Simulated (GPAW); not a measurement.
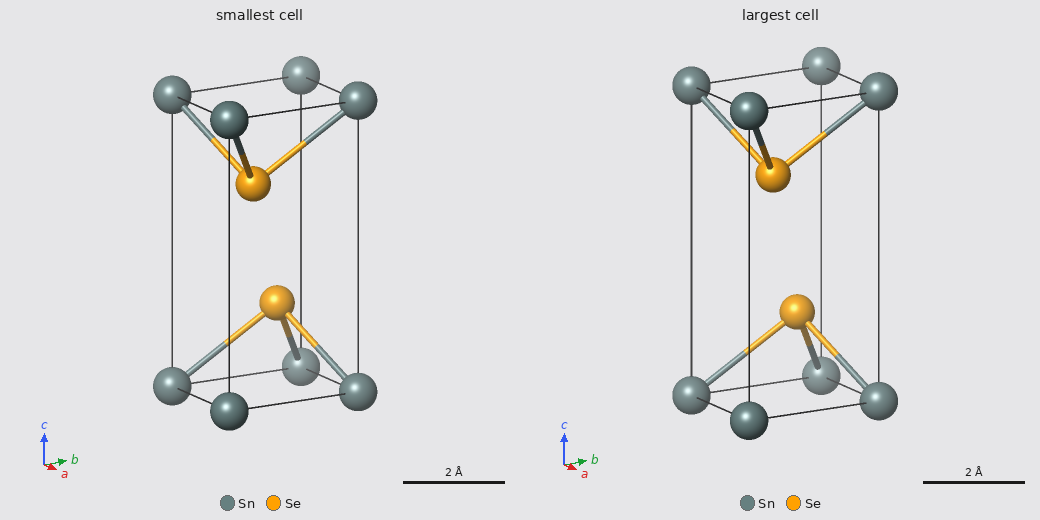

SnSe2, cadmium iodide (CdI₂, 1T) type, space group P-3m1 (No. 164), relaxed (cell and atoms, zero pressure) with five choices of dispersion term on top of PBEsol; the smallest and the largest of the relaxed conventional cells are drawn to one scale (sticks follow a distance rule). The start was a structure as deposited in the Crystallography Open Database.

Alike in all runs: GPAW 26.7.0; functional PBEsol; potentials PAW data sets generated in the run's folder for this functional; cutoff 600 eV; k mesh 6 × 6 × 3 on the run's cell of 3 atoms; occupations fermi-dirac, width 0.05 eV; no spin polarisation; no spin-orbit coupling.

```tsv
level	volume (Å³/atom)	a (Å)	c (Å)	gap (eV)
none	26.13	3.816	6.217	0.62
D4	24.73	3.795	5.949	0.49
D3	24.99	3.802	5.989	0.52
D3(BJ)-ATM	24.34	3.788	5.877	0.44
D3(BJ)	?	?	?	?
```

Fill in the row of D3(BJ).

Answer. Volume 24.17 Å³/atom; a 3.784 Å; c 5.849 Å; gap 0.42 eV. That is the smallest volume of all.

Order the levels by the relaxed volume, smallest first.

Answer. D3(BJ) (24.17 Å³/atom), D3(BJ)-ATM (24.34 Å³/atom), D4 (24.73 Å³/atom), D3 (24.99 Å³/atom), none (26.13 Å³/atom). Rows within a few tenths of a per cent can't be told apart.

Gaps are the least found on the k-mesh, which misses some points of high symmetry; where the band edges lie there, the true gap is smaller, at times by an eV.

Caveat: later steps reuse the first step's grids; semilocal functionals give gaps below the measured ones.

Timing: 5 timed runs behind this (inputs of 3 atoms) needed 4.6 to 11 min of wall time each (median 8.9 min), on one thread of Intel Xeon at 2.5 GHz (Skylake/Cascade Lake). For example: PBEsol cell relaxation, 4.6 min; PBEsol+D3(BJ) cell relaxation, 8.5 min; PBEsol+D3 cell relaxation, 9.5 min; PBEsol+D4 cell relaxation, 11 min. This isn't a like-for-like benchmark. The hosts were shared, so the times are rough.
